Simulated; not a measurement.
# TiO: a changed input and its effect

System: TiO (P-6m2, 2 atoms in the cell).
Method of run 1: DFT PBEsol, scalar-relativistic, plane waves, PAW, spin-polarised.

The structure derives from an entry of the Crystallography Open Database. Text and figures count atoms from 1; the logs count them from 0 in places.

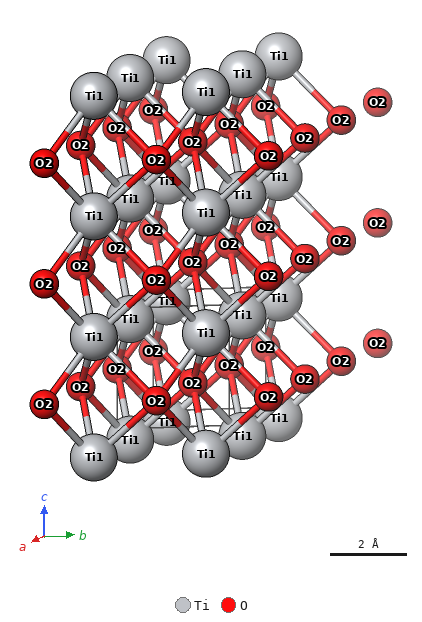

Figure 1. The structure (ball-and-stick view of the cell of the calculation, repeated 3 × 2 × 3, seen slightly off an axis; atoms are numbered from 1 in the order of the input). An atom can appear more than once, as a periodic image.

### The input, run 1
```yaml
crystal:
  lattice:
    - [3.0309987015, 0.0, 0.0]
    - [-1.5154993507, 2.6249218743, 0.0]
    - [0.0, 0.0, 3.2377]
  atoms:
    - { symbol: Ti, position: [0.6666666667, 0.3333333333, 0.0], spin: 1.0 }
    - { symbol: O, position: [0.0, 0.0, 0.5] }
basis:
  ecutwfc: 420
kpoints:
  mp_grid: { grid: [6, 6, 6] }
hamiltonian:
  xc: pbesol
scf:
  occupations: { method: gaussian, width: 0.1 }
output:
  forces: true
  stress: true
  eigenvalues: true
  populations: true
magnetization:
  spin_polarized: true
```

Launched with:
```bash
dft run input.yaml --threads 1 --pin off --max-ram 2560MiB --backend cpu --events-out ev --progress --plain --runs-dir out
```

Hardware: 1 thread of Intel Xeon (Sapphire Rapids), 192 GiB of memory available, shared host.

### Output, shortened to warnings, some set-up lines, iterations and results (run 1)
```
WARN: the starting moments were not kept: the SCF closed with an absolute magnetisation of 8.3e-7 μB, where they sum to 1 μB in size (1 site). That is at most 0.1 of that sum. Measured as dr2_m measures the in/out step, that magnetisation stands 2.8e-13 eV from none, at or under the dr2_threshold of 1.0e-7 eV: it is no larger than a step whose dr2_m would equal this threshold. The system may hold …
Basis set: ecut = 420 eV, 503 PW (Γ), exchange–correlation on 48×48×48 points (8 copies of the dense FFT grid, shifted against one another)
Symmetry: 12 space group operations
k-points: 28 of 216 (time reversal used)
Initial density: superposition of atomic densities (chi_scale 0.1, normalization cell, long waves kept (reshape's long-wave potential 0.00 eV rms))
[...]
SCF iter   1: F=—  HF=-3036.739236 eV  |F-HF|=—  |Δ(HF+E_count)|=         —  Δρ=8.70e-2 (↑6.68e-2 ↓8.70e-2)  dr2=4.18e0  dr2_m=4.48e-1  M=0.023 μB ∫|m|=0.079 μB  β_m=0.30  …
SCF iter   2: F=—  HF=-3036.317834 eV  |F-HF|=—  |Δ(HF+E_count)|=   4.21e-1  Δρ=4.51e-2 (↑4.51e-2 ↓3.30e-2)  dr2=5.22e-1  dr2_m=2.32e-1  M=0.011 μB ∫|m|=0.047 μB  β_m=0.28  …
SCF iter   3: F=—  HF=-3036.185047 eV  |F-HF|=—  |Δ(HF+E_count)|=   1.33e-1  Δρ=2.66e-2 (↑2.66e-2 ↓2.64e-2)  dr2=6.00e-2  dr2_m=1.37e-1  M=0.012 μB ∫|m|=0.045 μB  β_m=0.54  …
SCF iter   4: F=—  HF=-3036.176150 eV  |F-HF|=—  |Δ(HF+E_count)|=   8.90e-3  Δρ=5.15e-3 (↑2.45e-3 ↓5.15e-3)  dr2=9.16e-3  dr2_m=1.92e-3  M=0.002 μB ∫|m|=0.014 μB  β_m=0.59  …
SCF iter   5: F=—  HF=-3036.176415 eV  |F-HF|=—  |Δ(HF+E_count)|=   2.65e-4  Δρ=5.84e-4 (↑5.84e-4 ↓5.65e-4)  dr2=4.35e-5  dr2_m=5.76e-5  M=0.000 μB ∫|m|=0.006 μB  β_m=0.63  …
SCF iter   6: F=—  HF=-3036.176441 eV  |F-HF|=—  |Δ(HF+E_count)|=   2.51e-5  Δρ=3.19e-4 (↑2.73e-4 ↓3.19e-4)  dr2=1.89e-5  dr2_m=1.67e-5  M=0.000 μB ∫|m|=0.003 μB  β_m=0.70  …
SCF iter   7: F=—  HF=-3036.176456 eV  |F-HF|=—  |Δ(HF+E_count)|=   1.52e-5  Δρ=9.80e-5 (↑6.08e-5 ↓9.80e-5)  dr2=3.57e-7  dr2_m=1.43e-6  M=0.000 μB ∫|m|=0.001 μB  β_m=0.83  …
SCF iter   8: F=—  HF=-3036.176457 eV  |F-HF|=—  |Δ(HF+E_count)|=   7.67e-7  Δρ=1.98e-5 (↑1.98e-5 ↓8.45e-6)  dr2=1.74e-7  dr2_m=2.22e-8  M=-0.000 μB ∫|m|=0.000 μB  β_m=0.92  …
SCF iter   9: F=—  HF=-3036.176457 eV  |F-HF|=—  |Δ(HF+E_count)|=   3.42e-8  Δρ=2.11e-6 (↑2.11e-6 ↓2.01e-6)  dr2=5.29e-9  dr2_m=1.16e-10  M=-0.000 μB ∫|m|=0.000 μB  β_m=0.96  …
SCF iter  10: F=-3036.176457 eV  HF=-3036.176457 eV  |F-HF|=1.94e-10  |Δ(HF+E_count)|=  7.35e-10  Δρ=4.26e-7 (↑4.26e-7 ↓4.01e-7)  dr2=2.11e-10  dr2_m=1.59e-12  M=0.000 μB …
SCF 1 converged in 10 iterations: F = -3036.176457 eV  dr2 = 2.11e-10
WARN: the starting moments were not kept: the SCF closed with an absolute magnetisation of 8.3e-7 μB, where they sum to 1 μB in size (1 site). That is at most 0.1 of that sum. Measured as dr2_m measures the in/out step, that magnetisation stands 2.8e-13 eV from none, at or under the dr2_threshold …
SCF converged after 10 iterations
Magnetization: 0.0000 μB (9.0000 up, 9.0000 down)
Absolute magnetization: 0.0000 μB (∫|ρ↑−ρ↓|, with the PAW one-centre terms)
Spin contamination: 0.0000 ħ² per cell (⟨S²⟩ above its minimum at these occupations)
Per-site moments (μB) at R_I (Å): [(1.4837539154913492e-7, 0.9833599458457081), (7.840202890506311e-8, 0.9833599458457081)]
Free energy (F): -3036.176457 eV
Harris-Foulkes:  -3036.176457 eV  (|F-HF|=1.94e-10)
Internal energy: -3036.175136 eV  (E = F + TS)
E sigma→0 (E₀):  -3036.175796 eV
Entropy (-TS):   -0.001321 eV (-0.660 meV/atom)
Fermi energy:    11.746503 eV
--- Per-component energies (eV) ---
  E_band       = -180.329433
  E_kinetic    = 437.852488
  E_local      = -1106.062342  (includes V_loc(G=0)·N_el)
  E_nonlocal   = 57.262917
  E_hartree    = 423.189846
  E_xc         = -167.195588
  E_vxc        = -211.898772  (∫ρ·V_xc dr)
  E_paw        = -1173.228802  (= ΣΔE_a)
  E_vpaw       = -203.865777  (= ΣTr[D̂ρ^β])
[...]
```

The input of run 2 differs as follows (lines with − go, lines with + come):
```diff
-    - { symbol: Ti, position: [0.6666666667, 0.3333333333, 0.0], spin: 1.0 }
+    - { symbol: Ti, position: [0.6666666667, 0.3333333333, 0.0] }
-  mp_grid: { grid: [6, 6, 6] }
+  mp_grid: { grid: [18, 18, 14] }
-magnetization:
-  spin_polarized: true
+  write_density: true
+  write_potential: true
+  elf: true
+  volumetric_format: npy
```

How does run 2 compare with run 1?

With the same functional and potentials, run 2 lies 1.3 meV per atom higher (other lines of the input change too). The SCF takes 6 iterations against 10. The irreducible k-points go from 28 to 296. On the same kind of shared host run 2 took about 3.1 times as long. The two runs start from different initial densities, which also moves the count.

### Output, shortened to warnings, some set-up lines, iterations and results (run 2)
```
Basis set: ecut = 420 eV, 503 PW (Γ), exchange–correlation on 48×48×48 points (8 copies of the dense FFT grid, shifted against one another)
Symmetry: 12 space group operations
k-points: 296 of 4536 (time reversal used)
Initial density: superposition of atomic densities (neutral atoms: chi_scale 0, normalization atom), corrected by the library's trained network
[...]
SCF iter   1: F=—  HF=-3036.189481 eV  |F-HF|=—  |Δ(HF+E_count)|=         —  Δρ=1.76e-2  dr2=5.93e-2  ethr=1.77e-3  ⟨swp⟩=4.3  Hψ=17041  notcnv=0
SCF iter   2: F=—  HF=-3036.175597 eV  |F-HF|=—  |Δ(HF+E_count)|=   1.39e-2  Δρ=6.55e-3  dr2=9.29e-3  ethr=3.30e-4  ⟨swp⟩=2.1  Hψ=7481  notcnv=0
SCF iter   3: F=—  HF=-3036.173853 eV  |F-HF|=—  |Δ(HF+E_count)|=   1.74e-3  Δρ=1.05e-3  dr2=2.26e-4  ethr=5.16e-5  ⟨swp⟩=2.1  Hψ=5046  notcnv=0
SCF iter   4: F=—  HF=-3036.173855 eV  |F-HF|=—  |Δ(HF+E_count)|=   2.19e-6  Δρ=1.26e-4  dr2=2.81e-6  ethr=1.25e-6  ⟨swp⟩=2.0  Hψ=4994  notcnv=0
SCF iter   5: F=—  HF=-3036.173852 eV  |F-HF|=—  |Δ(HF+E_count)|=   3.41e-6  Δρ=1.68e-5  dr2=3.32e-8  ethr=1.56e-8  ⟨swp⟩=2.9  Hψ=6331  notcnv=0
SCF iter   6: F=-3036.173852 eV  HF=-3036.173852 eV  |F-HF|=1.15e-10  |Δ(HF+E_count)|=   3.73e-8  Δρ=2.38e-6  dr2=6.00e-10  ethr=1.84e-10  ⟨swp⟩=5.0  Hψ=19026  notcnv=0
SCF 1 converged in 6 iterations: F = -3036.173852 eV  dr2 = 6.00e-10
SCF converged after 6 iterations
Free energy (F): -3036.173852 eV
Harris-Foulkes:  -3036.173852 eV  (|F-HF|=1.15e-10)
Internal energy: -3036.173614 eV  (E = F + TS)
E sigma→0 (E₀):  -3036.173733 eV
Entropy (-TS):   -0.000238 eV (-0.119 meV/atom)
Fermi energy:    11.699257 eV
--- Per-component energies (eV) ---
  E_band       = -180.329918
  E_kinetic    = 437.854057
  E_local      = -1106.060953  (includes V_loc(G=0)·N_el)
  E_nonlocal   = 57.264371
  E_hartree    = 423.187412
  E_xc         = -167.194550
  E_vxc        = -211.897396  (∫ρ·V_xc dr)
  E_paw        = -1173.230296  (= ΣΔE_a)
  E_vpaw       = -203.867711  (= ΣTr[D̂ρ^β])
  E_aug_tail   = 0.002430  (compensation charges beyond the density's cutoff)
  E_ewald      = -1508.170757
  E_core_change = 0.174672  (= ΣΔE_core)
  E_smearing   = -0.000238  (= −TS)
  E_closure    = -0.000000  (closes the sum)
  Σ components = -3036.173852   (vs F -3036.173852, Δ=0.00e0)
--- Forces (eV/Å), atoms counted from 1 ---
  atom   1  Ti    -0.00000000     0.00000000     0.00000000
  atom   2  O      0.00000000    -0.00000000     0.00000000
  max |Σ_I F_I| component: 7.40e-17 eV/Å
--- Stress (GPa, compression-positive) ---
      -33.748042      -0.000000       0.000000
        0.000000     -33.748042       0.000000
        0.000000       0.000000     -53.710264
  P = ⅓ Tr σ = -40.4021 GPa (-404.021 kbar)
--- Löwdin populations: 2 sites ---
  site symbol       q [e]
     0     Ti     11.1373
     1      O      6.7552
  spilling = 0.005974 (of n_electrons = 18.000000)
```

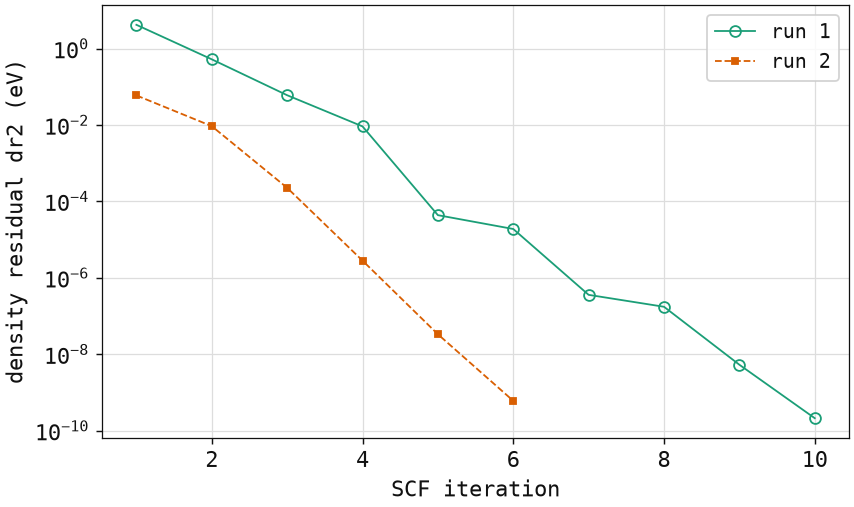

Figure 2. Convergence of the two runs: density residual dr2 against the SCF iteration. Run 1 takes 10 iterations in all, and run 2 takes 6.

### The two runs side by side

| quantity | run 1 | run 2 |
| --- | --- | --- |
| outcome | converged | converged |
| free energy per atom (eV) | −1518.0882 | −1518.0869 |
| energy per atom, smearing taken to zero (eV) | −1518.0879 | −1518.0869 |
| gap on the mesh (eV) | 0.00 | 0.00 |
| net moment of the cell (μB) | 0.00 | – |
| absolute moment of the cell (μB) | 0.00 | – |
| pressure (GPa) | −40.40 | −40.40 |
| largest force (eV/Å) | 0.000 | 0.000 |
| SCF iterations | 10 | 6 |
| irreducible k-points | 28 | 296 |
| plane waves at Γ | 503 | 503 |
| wall time (shared host) | 2.7 s | 8.2 s |

For both runs: The cell is under a tension of 40 GPa at this level, so it is not at its volume of zero pressure. For run 1: Warnings: starting moments were lost or changed.
